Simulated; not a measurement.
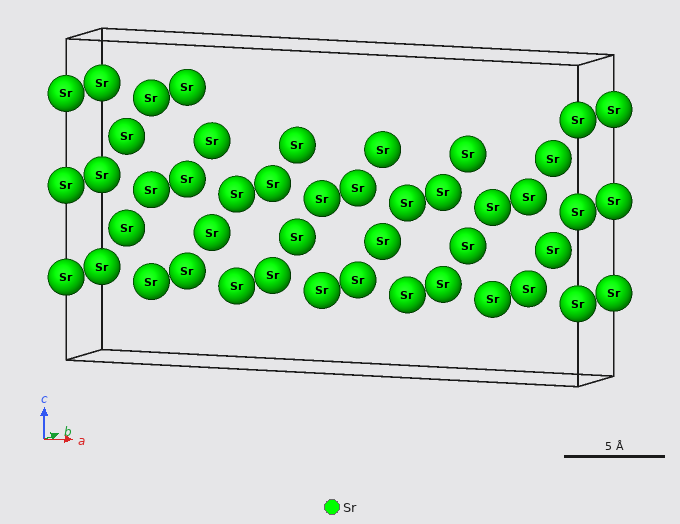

Fig. 1: The input geometry (spheres-only view of the cell of the calculation, with the vacuum cut short, seen slightly off an axis). An atom can appear more than once, as a periodic image.

Geometry relaxation, with input and output: Sr (part 1 of 3)

The run: geometry relaxation of Sr (slab, 26 atoms in the cell). Method and program: DFT PBEsol, scalar-relativistic, plane waves, PAW, no spin polarisation.

The structure derives from an entry of the Crystallography Open Database. The input holds or restrains some coordinates. It belongs to a series of runs on one base structure; here: stripe of 2 of 6 rows, two steps.

### What the program printed
```
Engine: dft, aarch64-unknown-linux-gnu
Pseudopotentials: kind: paw
Pseudopotential: Sr, paw, valence charge 10, recommended cutoff 420 eV (normal), Sr.paw
Functional definition: PBEsol
  exchange = pbesol_x
  correlation = pbesol_c
Crystal: 26 atoms, lattice volume = 2797.855 Å³
Basis set: ecut = 420 eV, 54665 PW (Γ), exchange–correlation on 384×64×288 points (8 copies of the dense FFT grid, shifted against one another)
Bands: 156, of which v1, the nominal top of the filled ones, is band 130 counted from 1 (129 counted from 0)
Symmetry: 4 space group operations
Space group: Pmm2 (ITA 25), of the structure as read, at distance tolerance 1.4e-4 Å
k-points: 10 of 16
Non-local potential: Sr, projectors of the file, l = 0: 3, l = 1: 2, l = 2: 2
PAW form: soft (Blöchl's): semilocal exchange-correlation on the pseudo side does not see the compensation charge
PAW frozen core: Sr, regenerated for the run's functional, and the local potential with it (the file was generated under x = pbe(κ = 0.804, μ = 0.2195149727645171), c = pbe(β = 0.06672455060314922))
PAW one-centre angular grid: Sr, 110 points (default); XC on 64 Gauss nodes
Initial density: superposition of atomic densities (neutral atoms: chi_scale 0, normalization atom), corrected by the library's trained network
Initial wavefunctions: pseudopotential atomic-orbital guess
Functional: x = pbesol(κ = 0.804, μ = 0.12345679012345678), c = pbesol(β = 0.046)
SCF iter   1: F=—  HF=-90790.703132 eV  |F-HF|=—  |Δ(HF+E_count)|=         —  Δρ=1.71e-3  dr2=1.97e0  ethr=1.77e-3  p=-0.020 e·Å  D=-1.30e-3 V/Å  ΔV_dip=0.03 eV  dr2_dipole=2.51e-2  V_vac-E_F(+/−)=2.31/2.28 eV  ⟨swp⟩=16.4  Hψ=10046  notcnv=0
efield: sawtooth ramp at fractional position 0.7692 (placed from the atoms, in the widest stretch of the axis that holds none; the zero of the levels goes with the place), width 0.0400; the density the first Hamiltonian is built on has a dipole p = -0.020 e·Å; the dipole correction subtracts the counter field D = -1.30e-3 V/Å, which shifts the + side's vacuum level by +0.03 eV against the − side's; the planar-averaged density in the ramp window peaks in size at 3.4e-5 e/Å³
preconditioner: auto → LDOS  [metal: Δε(μ)=0.004 eV  Ē_g=1.673 eV  σ=0.100 eV  W_gap=0.02  n_scr=306 (ndim 8)  ℏωp=5.1 eV  f_vac=0.416  D(μ)=39.00/eV (n_scr^D=178)  β→1.0]
SCF iter   2: F=—  HF=-90790.617485 eV  |F-HF|=—  |Δ(HF+E_count)|=   8.56e-2  Δρ=5.81e-4  dr2=5.20e-2  ethr=7.59e-4  p=-0.015 e·Å  D=-9.60e-4 V/Å  ΔV_dip=0.02 eV  dr2_dipole=2.16e-4  V_vac-E_F(+/−)=2.52/2.50 eV  ⟨swp⟩=3.8  Hψ=2157  notcnv=0  defer=13
SCF iter   3: F=—  HF=-90790.627883 eV  |F-HF|=—  |Δ(HF+E_count)|=   1.04e-2  Δρ=2.31e-4  dr2=3.29e-3  ethr=2.00e-5  p=-0.001 e·Å  D=-5.95e-5 V/Å  ΔV_dip=0.00 eV  dr2_dipole=2.82e-7  V_vac-E_F(+/−)=2.53/2.53 eV  ⟨swp⟩=3.0  Hψ=2392  notcnv=0  defer=13
SCF iter   4: F=—  HF=-90790.629569 eV  |F-HF|=—  |Δ(HF+E_count)|=   1.69e-3  Δρ=8.95e-5  dr2=5.18e-4  ethr=1.27e-6  p=0.002 e·Å  D=1.62e-4 V/Å  ΔV_dip=-0.00 eV  dr2_dipole=3.06e-8  V_vac-E_F(+/−)=2.53/2.53 eV  ⟨swp⟩=2.6  Hψ=2742  notcnv=0  defer=13
SCF iter   5: F=—  HF=-90790.629554 eV  |F-HF|=—  |Δ(HF+E_count)|=   1.48e-5  Δρ=3.84e-5  dr2=9.91e-5  ethr=1.99e-7  p=0.003 e·Å  D=2.19e-4 V/Å  ΔV_dip=-0.00 eV  dr2_dipole=6.18e-7  V_vac-E_F(+/−)=2.53/2.54 eV  ⟨swp⟩=2.2  Hψ=2415  notcnv=0  defer=13
SCF iter   6: F=—  HF=-90790.629552 eV  |F-HF|=—  |Δ(HF+E_count)|=   2.56e-6  Δρ=1.30e-5  dr2=1.72e-5  ethr=3.81e-8  p=0.004 e·Å  D=2.80e-4 V/Å  ΔV_dip=-0.01 eV  dr2_dipole=1.46e-8  V_vac-E_F(+/−)=2.53/2.54 eV  ⟨swp⟩=2.1  Hψ=2617  notcnv=0  defer=13
SCF iter   7: F=-90790.629550 eV  HF=-90790.629551 eV  |F-HF|=1.17e-6  |Δ(HF+E_count)|=   1.06e-6  Δρ=4.05e-6  dr2=1.74e-6  ethr=3.85e-9  p=0.005 e·Å  D=2.95e-4 V/Å  ΔV_dip=-0.01 eV  dr2_dipole=9.27e-9  V_vac-E_F(+/−)=2.53/2.54 eV  ⟨swp⟩=33.8  Hψ=19747  notcnv=0
WARN: efield: at this solve's end the planar-averaged density reaches 1.01e-4 e/Å³ inside the ramp window [0.7224, 0.8560] (bound 1e-5 e/Å³); the window's nearer edge stands 4.57 Å from this solve's nearest atom along the axis. Its work functions, free energy, forces, stress, dipole, levels and responses can be off, and this figure does not tell by how much. The cell may have no vacuum along `efield.axis`. A short vacuum, a low `basis.ecutwfc` or `basis.ecutrho_ratio` and negative occupations (`scf.occupations.method`) can put density there. See the manual's quickstart, § The vacuum guard
SCF 1 converged in 7 iterations: F = -90790.629550 eV  dr2 = 1.74e-6
  greatest PAW one-centre occupation: 0.988 electrons in one spin orbital (limit 2), on the Sr atom at site 25 (counted from 0), in its partial waves of l = 0
relax step   1: F+E_penalty+E_count = -90790.62954970 eV  Δ(F+E_penalty+E_count) = +0.000e0 eV  max|allowed force component| = 2.293e-1 eV/Å  Δτ_max = 0.0000 Å  (7 SCF iters, dr2 threshold 1.00e-5 eV, accepted)
Initial density: handed on by an earlier stage of this run
Initial wavefunctions: those handed on with the density
iter 1 solved again at ethr=1.18e-4 eV; its pass at ethr=3.10e-3 eV (dr2=3.07e-1 eV) is discarded
SCF iter   1: F=—  HF=-90790.711135 eV  |F-HF|=—  |Δ(HF+E_count)|=         —  Δρ=5.60e-4  dr2=2.02e-1  ethr=1.18e-4  p=0.005 e·Å  D=2.95e-4 V/Å  ΔV_dip=-0.01 eV  dr2_dipole=6.09e-2  V_vac-E_F(+/−)=2.54/2.54 eV  ⟨swp⟩=2.1  Hψ=5997  notcnv=0  defer=22
efield: sawtooth ramp at fractional position 0.7692 (handed on by an earlier solve), width 0.0400; the density the first Hamiltonian is built on has a dipole p = 0.005 e·Å; the dipole correction subtracts the counter field D = 2.95e-4 V/Å, which shifts the + side's vacuum level by -0.01 eV against the − side's; the planar-averaged density in the ramp window peaks in size at 1.0e-4 e/Å³
preconditioner: auto → LDOS  [metal: Δε(μ)=0.006 eV  Ē_g=1.692 eV  σ=0.100 eV  W_gap=0.03  n_scr=306 (ndim 8)  ℏωp=5.1 eV  f_vac=0.413  D(μ)=34.35/eV (n_scr^D=152)  β→1.0]
SCF iter   2: F=—  HF=-90790.701108 eV  |F-HF|=—  |Δ(HF+E_count)|=   1.00e-2  Δρ=1.73e-4  dr2=4.44e-3  ethr=7.78e-5  p=0.015 e·Å  D=9.91e-4 V/Å  ΔV_dip=-0.02 eV  dr2_dipole=1.56e-3  V_vac-E_F(+/−)=2.52/2.54 eV  ⟨swp⟩=1.9  Hψ=1604  notcnv=0  defer=22
SCF iter   3: F=—  HF=-90790.701494 eV  |F-HF|=—  |Δ(HF+E_count)|=   3.86e-4  Δρ=7.28e-5  dr2=5.34e-4  ethr=1.71e-6  p=0.009 e·Å  D=5.56e-4 V/Å  ΔV_dip=-0.01 eV  dr2_dipole=8.23e-5  V_vac-E_F(+/−)=2.53/2.54 eV  ⟨swp⟩=3.2  Hψ=2710  notcnv=0  defer=22
SCF iter   4: F=—  HF=-90790.702920 eV  |F-HF|=—  |Δ(HF+E_count)|=   1.43e-3  Δρ=4.03e-5  dr2=1.16e-4  ethr=2.06e-7  p=0.009 e·Å  D=5.84e-4 V/Å  ΔV_dip=-0.01 eV  dr2_dipole=1.33e-8  V_vac-E_F(+/−)=2.53/2.54 eV  ⟨swp⟩=2.9  Hψ=2711  notcnv=0  defer=22
SCF iter   5: F=—  HF=-90790.702903 eV  |F-HF|=—  |Δ(HF+E_count)|=   1.65e-5  Δρ=1.05e-5  dr2=1.35e-5  ethr=4.48e-8  p=0.008 e·Å  D=5.48e-4 V/Å  ΔV_dip=-0.01 eV  dr2_dipole=1.20e-7  V_vac-E_F(+/−)=2.53/2.54 eV  ⟨swp⟩=2.2  Hψ=2618  notcnv=0  defer=22
SCF iter   6: F=-90790.702902 eV  HF=-90790.702903 eV  |F-HF|=2.77e-7  |Δ(HF+E_count)|=   4.47e-7  Δρ=3.10e-6  dr2=6.92e-7  ethr=1.26e-9  p=0.008 e·Å  D=5.49e-4 V/Å  ΔV_dip=-0.01 eV  dr2_dipole=2.88e-8  V_vac-E_F(+/−)=2.53/2.54 eV  ⟨swp⟩=33.8  Hψ=21563  notcnv=0
WARN: efield: at this solve's end the planar-averaged density reaches 1.01e-4 e/Å³ inside the ramp window [0.7224, 0.8560] (bound 1e-5 e/Å³); the window's nearer edge stands 4.57 Å from this solve's nearest atom along the axis. Its work functions, free energy, forces, stress, dipole, levels and responses can be off, and this figure does not tell by how much. The cell may have no vacuum along `efield.axis`. A short vacuum, a low `basis.ecutwfc` or `basis.ecutrho_ratio` and negative occupations (`scf.occupations.method`) can put density there. See the manual's quickstart, § The vacuum guard
SCF 2 converged in 6 iterations: F = -90790.702902 eV  dr2 = 6.92e-7
  greatest PAW one-centre occupation: 0.988 electrons in one spin orbital (limit 2), on the Sr atom at site 24 (counted from 0), in its partial waves of l = 0
relax step   2: F+E_penalty+E_count = -90790.70290231 eV  Δ(F+E_penalty+E_count) = -7.335e-2 eV  max|allowed force component| = 1.709e-1 eV/Å  Δτ_max = 0.0696 Å  (6 SCF iters, dr2 threshold 3.29e-6 eV, accepted)
iter 1 solved again at ethr=2.05e-4 eV; its pass at ethr=3.10e-3 eV (dr2=5.33e-1 eV) is discarded
SCF iter   1: F=—  HF=-90790.783678 eV  |F-HF|=—  |Δ(HF+E_count)|=         —  Δρ=1.06e-3  dr2=4.13e-1  ethr=2.05e-4  p=0.010 e·Å  D=6.29e-4 V/Å  ΔV_dip=-0.01 eV  dr2_dipole=7.44e-2  V_vac-E_F(+/−)=2.54/2.56 eV  ⟨swp⟩=2.1  Hψ=6570  notcnv=0  defer=10
efield: sawtooth ramp at fractional position 0.7673 (placed anew in the vacuum of the place that an earlier solve handed on: the zero of the levels moves with the ramp), width 0.0400; the density the first Hamiltonian is built on has a dipole p = 0.010 e·Å; the dipole correction subtracts the counter field D = 6.29e-4 V/Å, which shifts the + side's vacuum level by -0.01 eV against the − side's; the planar-averaged density in the ramp window peaks in size at 7.7e-5 e/Å³
preconditioner: auto → LDOS  [metal: Δε(μ)=0.022 eV  Ē_g=1.696 eV  σ=0.100 eV  W_gap=0.12  n_scr=306 (ndim 8)  ℏωp=5.1 eV  f_vac=0.416  D(μ)=34.29/eV (n_scr^D=152)  β→1.0]
SCF iter   2: F=—  HF=-90790.755792 eV  |F-HF|=—  |Δ(HF+E_count)|=   2.79e-2  Δρ=3.28e-4  dr2=1.95e-2  ethr=1.59e-4  p=0.035 e·Å  D=2.25e-3 V/Å  ΔV_dip=-0.05 eV  dr2_dipole=7.41e-3  V_vac-E_F(+/−)=2.49/2.54 eV  ⟨swp⟩=2.0  Hψ=1735  notcnv=0  defer=10
SCF iter   3: F=—  HF=-90790.756174 eV  |F-HF|=—  |Δ(HF+E_count)|=   3.83e-4  Δρ=1.45e-4  dr2=2.91e-3  ethr=7.50e-6  p=0.015 e·Å  D=9.75e-4 V/Å  ΔV_dip=-0.02 eV  dr2_dipole=1.51e-4  V_vac-E_F(+/−)=2.53/2.55 eV  ⟨swp⟩=2.4  Hψ=2599  notcnv=0  defer=10
SCF iter   4: F=—  HF=-90790.756279 eV  |F-HF|=—  |Δ(HF+E_count)|=   1.04e-4  Δρ=8.24e-5  dr2=4.69e-4  ethr=1.12e-6  p=0.013 e·Å  D=8.48e-4 V/Å  ΔV_dip=-0.02 eV  dr2_dipole=3.28e-6  V_vac-E_F(+/−)=2.53/2.54 eV  ⟨swp⟩=3.0  Hψ=2712  notcnv=0  defer=10
SCF iter   5: F=—  HF=-90790.757645 eV  |F-HF|=—  |Δ(HF+E_count)|=   1.37e-3  Δρ=1.80e-5  dr2=2.79e-5  ethr=1.80e-7  p=0.012 e·Å  D=7.58e-4 V/Å  ΔV_dip=-0.02 eV  dr2_dipole=6.15e-8  V_vac-E_F(+/−)=2.53/2.55 eV  ⟨swp⟩=2.4  Hψ=2637  notcnv=0  defer=10
SCF iter   6: F=—  HF=-90790.757648 eV  |F-HF|=—  |Δ(HF+E_count)|=   2.93e-6  Δρ=6.05e-6  dr2=2.70e-6  ethr=1.07e-8  p=0.011 e·Å  D=7.43e-4 V/Å  ΔV_dip=-0.02 eV  dr2_dipole=1.24e-7  V_vac-E_F(+/−)=2.53/2.55 eV  ⟨swp⟩=3.3  Hψ=2811  notcnv=0  defer=10
SCF iter   7: F=-90790.757648 eV  HF=-90790.757648 eV  |F-HF|=1.82e-7  |Δ(HF+E_count)|=   8.73e-8  Δρ=2.48e-6  dr2=3.91e-7  ethr=7.02e-10  p=0.011 e·Å  D=7.36e-4 V/Å  ΔV_dip=-0.02 eV  dr2_dipole=1.72e-10  V_vac-E_F(+/−)=2.53/2.55 eV  ⟨swp⟩=35.7  Hψ=19931  notcnv=0
WARN: efield: at this solve's end the planar-averaged density reaches 7.72e-5 e/Å³ inside the ramp window [0.7204, 0.8541] (bound 1e-5 e/Å³); the window's nearer edge stands 4.61 Å from this solve's nearest atom along the axis. Its work functions, free energy, forces, stress, dipole, levels and responses can be off, and this figure does not tell by how much. A short vacuum, a low `basis.ecutwfc` or `basis.ecutrho_ratio` and negative occupations (`scf.occupations.method`) can put density there. See the manual's quickstart, § The vacuum guard
SCF 3 converged in 7 iterations: F = -90790.757648 eV  dr2 = 3.91e-7
relax step   3: F+E_penalty+E_count = -90790.75764754 eV  Δ(F+E_penalty+E_count) = -5.475e-2 eV  max|allowed force component| = 3.712e-2 eV/Å  Δτ_max = 0.1932 Å  (7 SCF iters, dr2 threshold 1.83e-6 eV, accepted)
SCF iter   1: F=—  HF=-90790.759262 eV  |F-HF|=—  |Δ(HF+E_count)|=         —  Δρ=1.97e-4  dr2=2.80e-2  ethr=2.81e-5  p=0.011 e·Å  D=7.36e-4 V/Å  ΔV_dip=-0.02 eV  dr2_dipole=3.22e-4  V_vac-E_F(+/−)=2.53/2.55 eV  ⟨swp⟩=6.0  Hψ=3710  notcnv=0  defer=17
efield: sawtooth ramp at fractional position 0.7673 (handed on by an earlier solve), width 0.0400; the density the first Hamiltonian is built on has a dipole p = 0.011 e·Å; the dipole correction subtracts the counter field D = 7.36e-4 V/Å, which shifts the + side's vacuum level by -0.02 eV against the − side's; the planar-averaged density in the ramp window peaks in size at 7.7e-5 e/Å³
preconditioner: auto → LDOS  [metal: Δε(μ)=0.022 eV  Ē_g=1.688 eV  σ=0.100 eV  W_gap=0.12  n_scr=306 (ndim 8)  ℏωp=5.1 eV  f_vac=0.415  D(μ)=34.91/eV (n_scr^D=152)  β→1.0]
SCF iter   2: F=—  HF=-90790.758173 eV  |F-HF|=—  |Δ(HF+E_count)|=   1.09e-3  Δρ=6.38e-5  dr2=2.08e-3  ethr=1.08e-5  p=0.012 e·Å  D=7.71e-4 V/Å  ΔV_dip=-0.02 eV  dr2_dipole=2.45e-4  V_vac-E_F(+/−)=2.53/2.55 eV  ⟨swp⟩=1.0  Hψ=1800  notcnv=0  defer=17
SCF iter   3: F=—  HF=-90790.758208 eV  |F-HF|=—  |Δ(HF+E_count)|=   3.46e-5  Δρ=2.19e-5  dr2=2.77e-5  ethr=8.02e-7  p=0.011 e·Å  D=7.42e-4 V/Å  ΔV_dip=-0.02 eV  dr2_dipole=2.37e-6  V_vac-E_F(+/−)=2.53/2.54 eV  ⟨swp⟩=2.2  Hψ=1727  notcnv=0  defer=17
SCF iter   4: F=—  HF=-90790.759650 eV  |F-HF|=—  |Δ(HF+E_count)|=   1.44e-3  Δρ=1.06e-5  dr2=1.01e-5  ethr=1.06e-8  p=0.011 e·Å  D=6.80e-4 V/Å  ΔV_dip=-0.01 eV  dr2_dipole=5.91e-8  V_vac-E_F(+/−)=2.53/2.54 eV  ⟨swp⟩=4.0  Hψ=3259  notcnv=0  defer=17
SCF iter   5: F=—  HF=-90790.759649 eV  |F-HF|=—  |Δ(HF+E_count)|=   6.53e-7  Δρ=4.80e-6  dr2=3.28e-6  ethr=3.89e-9  p=0.010 e·Å  D=6.79e-4 V/Å  ΔV_dip=-0.01 eV  dr2_dipole=7.20e-10  V_vac-E_F(+/−)=2.53/2.54 eV  ⟨swp⟩=2.0  Hψ=2589  notcnv=0  defer=17
SCF iter   6: F=—  HF=-90790.759649 eV  |F-HF|=—  |Δ(HF+E_count)|=   1.52e-7  Δρ=1.08e-6  dr2=2.91e-7  ethr=1.26e-9  p=0.010 e·Å  D=6.72e-4 V/Å  ΔV_dip=-0.01 eV  dr2_dipole=1.17e-8  V_vac-E_F(+/−)=2.53/2.54 eV  ⟨swp⟩=2.1  Hψ=2587  notcnv=0  defer=17
SCF iter   7: F=-90790.759649 eV  HF=-90790.759649 eV  |F-HF|=1.27e-8  |Δ(HF+E_count)|=   1.71e-8  Δρ=3.92e-7  dr2=1.61e-8  ethr=3.85e-11  p=0.010 e·Å  D=6.71e-4 V/Å  ΔV_dip=-0.01 eV  dr2_dipole=5.65e-10  V_vac-E_F(+/−)=2.53/2.54 eV  ⟨swp⟩=28.7  Hψ=16735  notcnv=0
WARN: efield: at this solve's end the planar-averaged density reaches 7.71e-5 e/Å³ inside the ramp window [0.7204, 0.8541] (bound 1e-5 e/Å³); the window's nearer edge stands 4.61 Å from this solve's nearest atom along the axis. Its work functions, free energy, forces, stress, dipole, levels and responses can be off, and this figure does not tell by how much. A short vacuum, a low `basis.ecutwfc` or `basis.ecutrho_ratio` and negative occupations (`scf.occupations.method`) can put density there. See the manual's quickstart, § The vacuum guard
SCF 4 converged in 7 iterations: F = -90790.759649 eV  dr2 = 1.61e-8
relax step   4: F+E_penalty+E_count = -90790.75964888 eV  Δ(F+E_penalty+E_count) = -2.001e-3 eV  max|allowed force component| = 9.950e-3 eV/Å  Δτ_max = 0.0273 Å  (7 SCF iters, accepted)
```

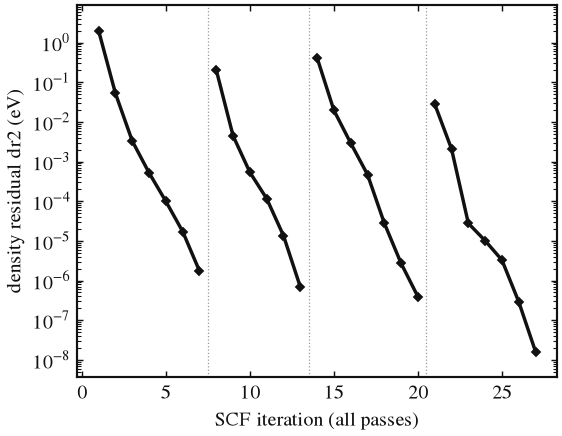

Fig. 2: Convergence of the self-consistent field: density residual dr2 against the SCF iteration. The dotted lines part the SCF passes of the relaxation: geometry steps, rejected trials and re-solves on a re-selected basis. The passes take 7, 6, 7 and 7 iterations.

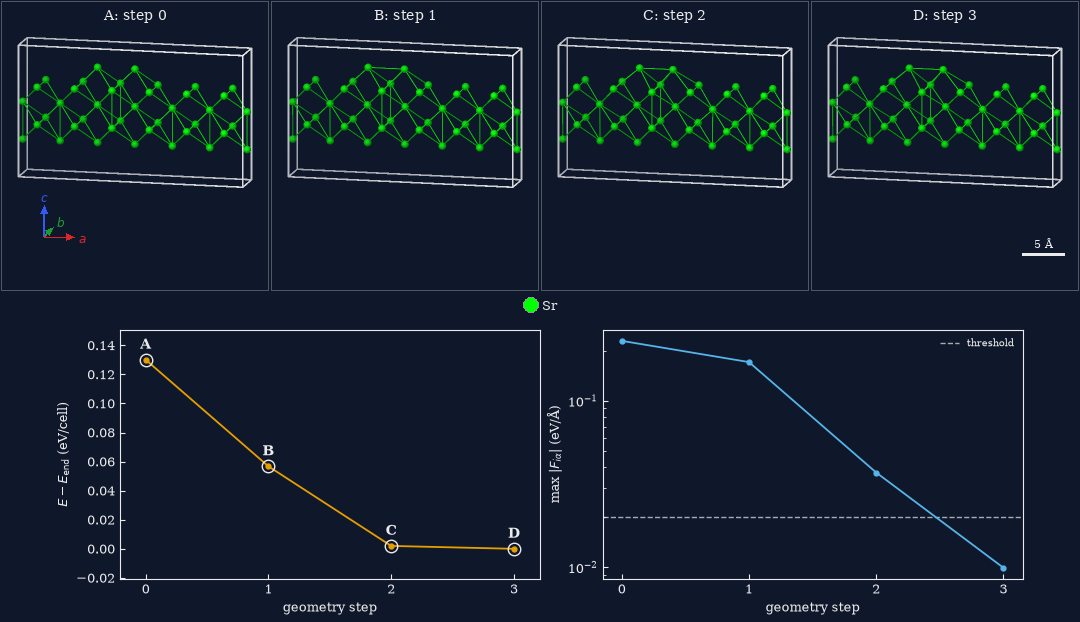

Fig. 3: Frames of the restrained relaxation (ball-and-stick view of the cell of the calculation, with the vacuum cut short (origin shifted), seen slightly off an axis) above the curves, on which the letters mark them (the first geometry is step 0 here and step 1 in the log).

Time and hardware: the PBEsol relaxation behind this (26 atoms in its input) took 13 min (wall time) on 4 threads of Arm Neoverse V1, with a peak memory of 7.8 GiB. Launch command: `dft run input.yaml --threads 4 --pin off --max-ram 9216MiB --backend cpu --events-out ev --progress --plain --runs-dir out`. The host was shared, so the time is rough. The program was a development build.
